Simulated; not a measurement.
# SiO2 (I-42d) in the unnamed code: notebook

Runs on SiO2. Level: PBE. Tasks: band structure.

All numbers are computed with the unnamed code; they aren't measurements. Logs are shortened: lines on timing, memory, paths and dates and some standing lists are left out, and cuts for length are marked.

### Step 1. Starting point

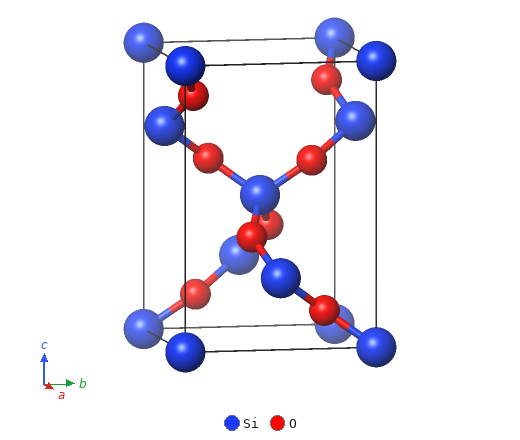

The structure, seen slightly off an axis (silicon blue, oxygen red).

The cell comes from a database or a generator and needn't be the stable form of this composition.

### Step 2. Band structure, PBE

Contents of input.yaml:

```yaml
crystal:
  lattice:
    - [-2.4772904627, 2.4772904627, 3.6556712422]
    - [2.4772904627, -2.4772904627, 3.6556712422]
    - [2.4772904627, 2.4772904627, -3.6556712422]
  atoms:
    - { symbol: Si, position: [0.75, 0.25, 0.5] }
    - { symbol: Si, position: [0.0, 0.0, 0.0] }
    - { symbol: O, position: [0.875, 0.02821387, 0.65321387] }
    - { symbol: O, position: [0.77821387, 0.125, 0.15321387] }
    - { symbol: O, position: [0.97178613, 0.625, 0.84678613] }
    - { symbol: O, position: [0.375, 0.22178613, 0.34678613] }
hamiltonian:
  xc: pbe
  pseudopotentials: { kind: paw, source: jth }
kpoints:
  mp_grid: { grid: [8, 8, 8] }
  band_path:
    path:
      - [[0.0, 0.0, 0.0], [0.0, 0.0, 0.5], [-0.2296093669, 0.2296093669, 0.5], [-0.3648046834, 0.3648046834, 0.3648046834], [0.0, 0.0, 0.0], [0.5, 0.5, -0.5], [0.3648046834, 0.6351953166, -0.3648046834], [0.0, 0.5, 0.0], [0.25, 0.25, 0.25], [0.5, 0.5, -0.2296093669], [0.5, 0.5, -0.5]]
      - [[0.0, 0.0, 0.5], [0.25, 0.25, 0.25]]
    npoints: 14
scf:
  occupations: { method: fermi_dirac, width: 0.05 }
  n_extra_bands: 15
output:
  forces: true
  stress: true
  eigenvalues: true
  fatbands: false
  write_density: true
  write_potential: true
  elf: true
  volumetric_format: npy
```

Potentials or basis: JTH PAW.

Started as:

```sh
$ dft run input.yaml --threads 2 --pin off --max-ram 5632MiB --backend cpu --events-out ev --progress --plain --runs-dir out
```

The program printed:

```text
Warning: the checks of this Si dataset prove no rule for summing its radial tables, as where they were carried onto another mesh than they were made on, and Gregory's rule is taken, under which a leading mesh point left out moves its sums only by what lay on the interval it spanned. That does not make them correct, and they differ from Quantum ESPRESSO's on this file; a re-export a fraction of a mesh step off can move them. hamiltonian.pseudopotentials.radial_quadrature: simpson_from_first_knot sums it by `pw.x`'s rule; on a PAW file no value gives `pw.x`'s numbers. What more to know: hamiltonian.pseudopotentials.radial_quadrature, in the input reference
Warning: the checks of this O dataset prove no rule for summing its radial tables, as where they were carried onto another mesh than they were made on, and Gregory's rule is taken, under which a leading mesh point left out moves its sums only by what lay on the interval it spanned. That does not make them correct, and they differ from Quantum ESPRESSO's on this file; a re-export a fraction of a mesh step off can move them. hamiltonian.pseudopotentials.radial_quadrature: simpson_from_first_knot sums it by `pw.x`'s rule; on a PAW file no value gives `pw.x`'s numbers. What more to know: hamiltonian.pseudopotentials.radial_quadrature, in the input reference
Warning: RAYON_NUM_THREADS=2 ignored (pool sized by the plan → 2); use --threads N
scf.n_extra_bands = 15 over 16 filled bands (N_el = 32.0): the run solves 31 bands
Engine: dft, aarch64-unknown-linux-gnu
Pseudopotentials: kind: paw
Pseudopotential: Si, paw, valence charge 4, recommended cutoff 390 eV (normal), Si.paw
Pseudopotential: O, paw, valence charge 6, recommended cutoff 1380 eV (normal), O.paw
Functional definition: PBE
  parameter kappa = 0.804
  parameter beta = 0.06672455060314922
  exchange = pbe_x(kappa = kappa, mu = beta*pi^2/3)
  correlation = pbe_c(beta = beta)
Crystal: 6 atoms, lattice volume = 89.739 Å³
Basis set: ecut = 1380 eV, 10427 PW (Γ), exchange–correlation on 160×160×160 points (8 copies of the dense FFT grid, shifted against one another)
Bands: 31, of which v1, the nominal top of the filled ones, is band 16 counted from 1 (15 counted from 0)
Symmetry: 8 space group operations
Space group: I-42d (ITA 122), of the structure as read, at distance tolerance 4.5e-5 Å
k-points: 59 of 512 (time reversal used)
Non-local potential: Si, projectors of the file, l = 0: 2, l = 1: 2
Non-local potential: O, projectors of the file, l = 0: 2, l = 1: 2
PAW form: soft (Blöchl's): semilocal exchange-correlation on the pseudo side does not see the compensation charge
PAW one-centre angular grid: Si, 110 points (default); XC on 97 of its mesh's 825 points in the sphere
PAW one-centre angular grid: O, 110 points (default); XC on 64 Gauss nodes
Initial density: superposition of atomic densities (chi_scale 0.1, normalization cell, long waves kept (reshape's long-wave potential 0.00 eV rms))
Initial wavefunctions: pseudopotential atomic-orbital guess
Functional: x = pbe(κ = 0.804, μ = 0.2195149727645171), c = pbe(β = 0.06672455060314922)
SCF iter   1: F=—  HF=-3551.943814 eV  |F-HF|=—  |Δ(HF+E_count)|=         —  Δρ=1.25e-1  dr2=1.26e1  ethr=3.10e-3  ⟨swp⟩=9.9  Hψ=14023  notcnv=0  defer=180
preconditioner: auto → none  [insulator: Δε(μ)=7.573 eV  Ē_g=21.044 eV  σ=0.050 eV  W_gap=1.00  n_scr=14 (ndim 8)  ℏωp=22.2 eV  f_vac=0.148  D(μ)=0.00/eV (n_scr^D=0)  ε∞_Penn≈2.1]
SCF iter   2: F=—  HF=-3548.617574 eV  |F-HF|=—  |Δ(HF+E_count)|=    3.33e0  Δρ=6.55e-2  dr2=1.61e0  ethr=3.10e-3  ⟨swp⟩=4.3  Hψ=4733  notcnv=0  defer=496
SCF iter   3: F=—  HF=-3548.214525 eV  |F-HF|=—  |Δ(HF+E_count)|=   4.03e-1  Δρ=2.06e-2  dr2=1.59e-1  ethr=3.10e-3  ⟨swp⟩=2.1  Hψ=2996  notcnv=0  defer=497
SCF iter   4: F=—  HF=-3548.229426 eV  |F-HF|=—  |Δ(HF+E_count)|=   1.49e-2  Δρ=9.53e-4  dr2=4.70e-4  ethr=4.96e-4  ⟨swp⟩=2.8  Hψ=2632  notcnv=0  defer=491
SCF iter   5: F=—  HF=-3548.229830 eV  |F-HF|=—  |Δ(HF+E_count)|=   4.04e-4  Δρ=2.80e-4  dr2=4.14e-5  ethr=1.47e-6  ⟨swp⟩=4.1  Hψ=3177  notcnv=0  defer=491
SCF iter   6: F=—  HF=-3548.229702 eV  |F-HF|=—  |Δ(HF+E_count)|=   1.27e-4  Δρ=3.61e-5  dr2=6.92e-7  ethr=1.30e-7  ⟨swp⟩=2.7  Hψ=2737  notcnv=0  defer=491
SCF iter   7: F=-3548.229703 eV  HF=-3548.229703 eV  |F-HF|=5.71e-8  |Δ(HF+E_count)|=   1.32e-6  Δρ=8.44e-6  dr2=3.84e-8  ethr=3.13e-10  ⟨swp⟩=28.4  Hψ=29044  notcnv=0
SCF 1 converged in 7 iterations: F = -3548.229703 eV  dr2 = 3.84e-8
  Residual-converged pass: ⟨swp⟩=1.5  Hψ=2220  notcnv=0  max |occ|·‖R‖ = 7.1e-9 eV (tolerance 1.0e-8 eV)  dr2=3.84e-8  dr2_onsite=2.40e-9  max |Δocc| = 0.0e0
NSCF: frozen V_eff on 156 k-points
SCF converged after 7 iterations
Free energy (F): -3548.229703 eV
Harris-Foulkes:  -3548.229703 eV  (|F-HF|=5.71e-8)
Internal energy: -3548.229703 eV  (E = F + TS)
E sigma→0 (E₀):  -3548.229703 eV
Fermi energy:    3.830001 eV
--- Per-component energies (eV) ---
  E_band       = -189.036548
  E_kinetic    = 939.317983
  E_local      = -2506.063725  (includes V_loc(G=0)·N_el)
  E_nonlocal   = 265.698635
  E_hartree    = 872.234894
  E_xc         = -458.323551
  E_vxc        = -519.317425  (∫ρ·V_xc dr)
  E_paw        = -1615.086820  (= ΣΔE_a)
  E_vpaw       = -113.142005  (= ΣTr[D̂ρ^β])
  E_aug_tail   = -0.000035  (compensation charges beyond the density's cutoff)
  E_ewald      = -1046.007085
  E_smearing   = -0.000000  (= −TS)
  E_closure    = 0.000000  (closes the sum)
  Σ components = -3548.229703   (vs F -3548.229703, Δ=0.00e0)
--- Forces (eV/Å), atoms counted from 1 ---
  atom   1  Si     0.00000000     0.00000000     0.00000000
  atom   2  Si     0.00000000    -0.00000000     0.00000000
  atom   3  O     -0.13542935     0.00000000     0.00000000
  atom   4  O     -0.00000000    -0.13542935    -0.00000000
  atom   5  O     -0.00000000     0.13542935     0.00000000
  atom   6  O      0.13542935    -0.00000000    -0.00000000
  max |Σ_I F_I| component: 2.78e-17 eV/Å
--- Stress (GPa, compression-positive) ---
        2.882936       0.000000      -0.000000
        0.000000       2.882936       0.000000
        0.000000       0.000000       2.850853
  P = ⅓ Tr σ = 2.8722 GPa (28.722 kbar)
--- Band table (eV; the first three rows and the last of 59) ---
  k-point 0: bands = ["-18.4354", "-16.3516", "-16.3516", "-16.2927", "-8.4598", "-4.7343", "-4.7343", "-4.4675", "-1.7348", "-1.3080", "-0.7992", "-0.7992", "-0.7462", "0.0914", "0.7830", "0.7830", "6.7011", "9.6552", "11.4594", "11.4594", "11.4693", "12.8178", "12.8178", "13.8559", "14.5235", "14.7311", "15.8918", "15.8918", "16.1285", "16.6509", "18.0350"]
  k-point 1: bands = ["-18.3717", "-16.4566", "-16.3554", "-16.3005", "-8.2967", "-4.8744", "-4.6560", "-4.3830", "-1.7773", "-1.2550", "-0.9900", "-0.8097", "-0.8045", "0.1223", "0.7359", "0.7380", "7.0349", "9.8543", "10.8826", "11.3297", "12.0870", "12.5471", "12.7795", "13.6282", "14.4527", "14.5625", "16.0003", "16.1544", "16.6837", "16.8219", "18.2528"]
  k-point 2: bands = ["-18.1860", "-16.7373", "-16.3638", "-16.3214", "-7.8463", "-5.2316", "-4.4492", "-4.2224", "-1.8898", "-1.3628", "-1.1498", "-0.9878", "-0.7796", "0.1445", "0.6150", "0.6304", "7.8996", "10.3061", "10.5627", "11.1026", "12.2976", "12.4407", "12.8311", "12.8432", "14.0181", "14.6573", "15.9356", "16.3302", "17.2132", "17.7632", "18.3576"]
  k-point 58: bands = ["-17.5146", "-17.5146", "-16.3850", "-16.3850", "-6.2959", "-6.2959", "-4.1533", "-4.1533", "-1.6976", "-1.6976", "-1.2955", "-1.2955", "-0.6789", "-0.6789", "0.4681", "0.4681", "9.7177", "9.7177", "11.0858", "11.0858", "12.4987", "12.4987", "13.6121", "13.6121", "14.5738", "14.5738", "15.0614", "15.0614", "17.4778", "17.4778", "18.8594"]
```

Run time: 1.9 min. Hardware: 2 threads of Arm Neoverse V2, shared host; peak memory 1.9 GiB.

Results:

```yaml
Free_energy: -3548.2297 eV
Pressure: 2.9 GPa
Largest_force: 0.135 eV/Å
Band_gap_on_the_k_mesh: 5.92 eV, direct
Band_gap_along_the_path: 5.92 eV, direct
```

Forces on the atoms (eV/Å):
```
Si   0.000  0.000  0.000
Si   0.000  0.000  0.000
O   -0.135  0.000  0.000
O    0.000 -0.135  0.000
O    0.000  0.135  0.000
O    0.135  0.000  0.000
```

Levels at the corners of the path, in eV from the valence-band top:
```csv
point,band 13,band 14,band 15,band 16,band 17,band 18,band 19,band 20
Γ,-1.53,-0.69,0.00,0.00,5.92,8.87,10.68,10.68
X,-0.97,-0.97,-0.33,-0.33,9.15,9.15,10.27,10.27
Y,-1.07,-1.07,-0.46,-0.46,9.54,9.54,9.66,9.66
S,-1.41,-1.12,-0.63,-0.26,9.14,9.42,9.42,10.19
Γ,-1.53,-0.69,0.00,0.00,5.92,8.87,10.68,10.68
Z,-1.46,-1.46,-0.31,-0.31,8.93,8.93,10.30,10.30
S1,-1.41,-1.12,-0.63,-0.26,9.14,9.42,9.42,10.19
N,-1.48,-0.78,-0.48,-0.14,8.22,9.00,9.78,10.27
P,-1.00,-1.00,-0.44,-0.44,9.48,9.48,9.61,9.61
Y1,-1.07,-1.07,-0.46,-0.46,9.54,9.54,9.66,9.66
Z,-1.46,-1.46,-0.31,-0.31,8.93,8.93,10.30,10.30
X,-0.97,-0.97,-0.33,-0.33,9.15,9.15,10.27,10.27
P,-1.00,-1.00,-0.44,-0.44,9.48,9.48,9.61,9.61
```

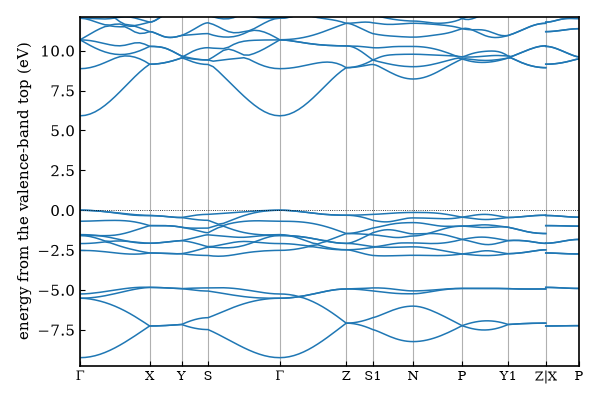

Bands along the path. Deeper bands lie below the picture.

Axes a, b and c in the maps are those of the conventional cell.

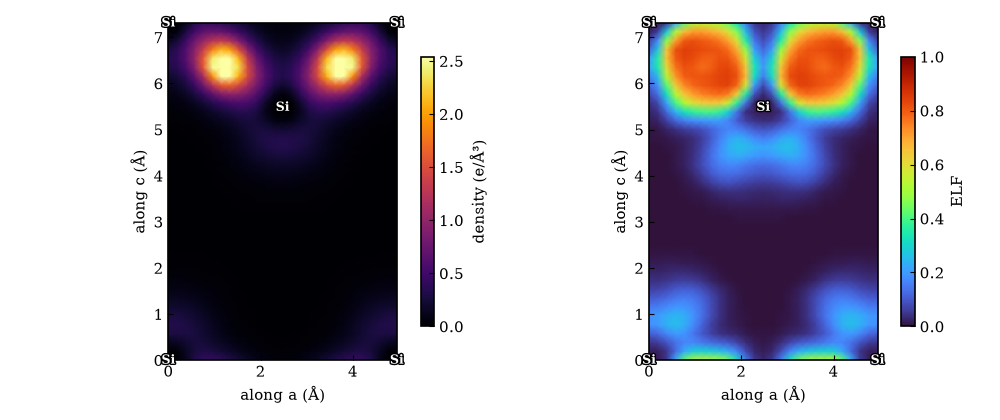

Density (left) and ELF (right) in the ac plane at y = 0.000 (fractional), which holds Si. Only atoms in the plane are labelled; the density scale stops at 2.54 e/Å³. Both are smooth pseudo-fields of the valence electrons: close to the nuclei they are not physical.

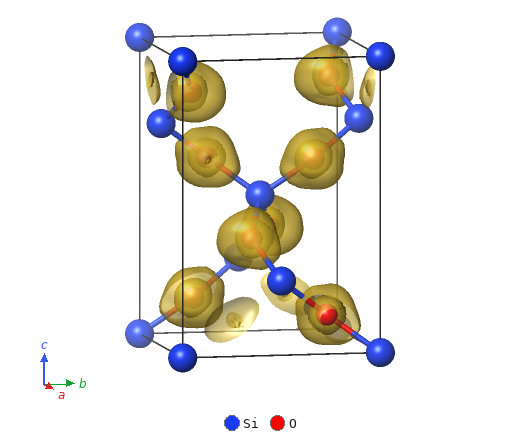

Surface of ELF = 0.80, just under the lower of the main maxima, in one cell; it is cut at the cell's faces.

The highest ELF values outside the cores: 0.87 in the shell around O, 0.6 Å from O; 0.86 on the O–Si line, 0.7 Å from O.

(Part 1 of 2 ends here.)
